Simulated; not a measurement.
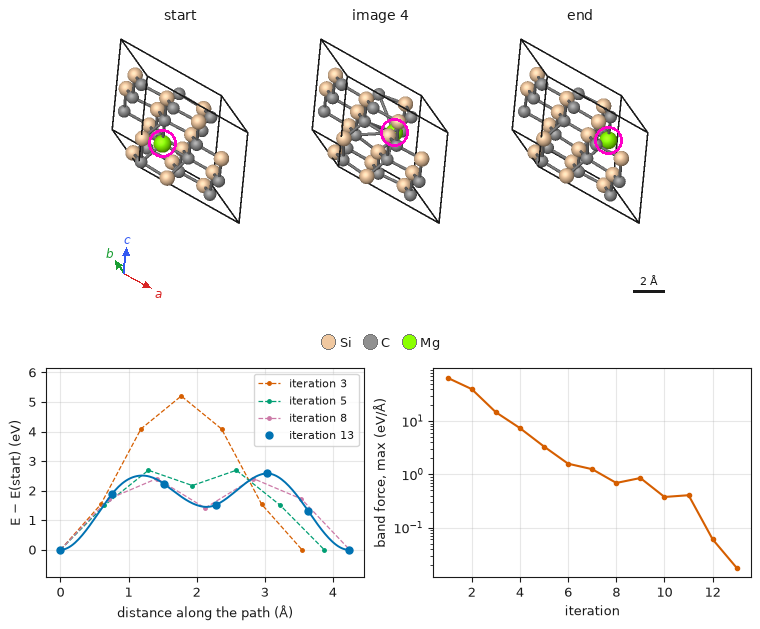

A nudged-elastic-band calculation for a defect cell of composition MgSi16C16 (cell charge +2) (33 atoms in the cell). Images are numbered from 0 (start) to 6 (end). The plot follows the band through its iterations. The picture is a ball-and-stick view of the simulation cell (origin moved), seen slightly off an axis. The moving atom is ringed, with any periodic copies. Bonds to atoms that aren't drawn are left out.

All numbers below come from an electronic-structure code, DFT PBE, scalar-relativistic, plane waves, PAW. Run with plane-wave cutoff 420 eV; k-point mesh 2 × 2 × 2; Gaussian smearing 0.02 eV; 5 movable images; climbing image.

Q: Judge this run.

A: The run is converged, with reservations. The band converged in 13 iterations. The largest component of the band force went from 65 to 0.018 eV/Å. The climbing image converged on the top of the path. Its curvatures weren't checked. The first iteration put the highest image at 28.36 eV. The two ends have the same energy, and the highest point, image 4, lies 2.58 eV above the start. The profile has 2 maxima (images 2, 4) with a dip at image 3 (+1.51 eV), so the process runs in steps.

Limits of the set-up: the periodic images lie only 7.6 Å apart, so the values are limited by the cell's size; the cell is charged, on a uniform background, and energies carry no finite-size correction.

The run took 4.7 min on 4 threads of Intel(R) Xeon(R) Platinum 8488C (Sapphire Rapids) (shared host), peak memory 1.8 GiB.
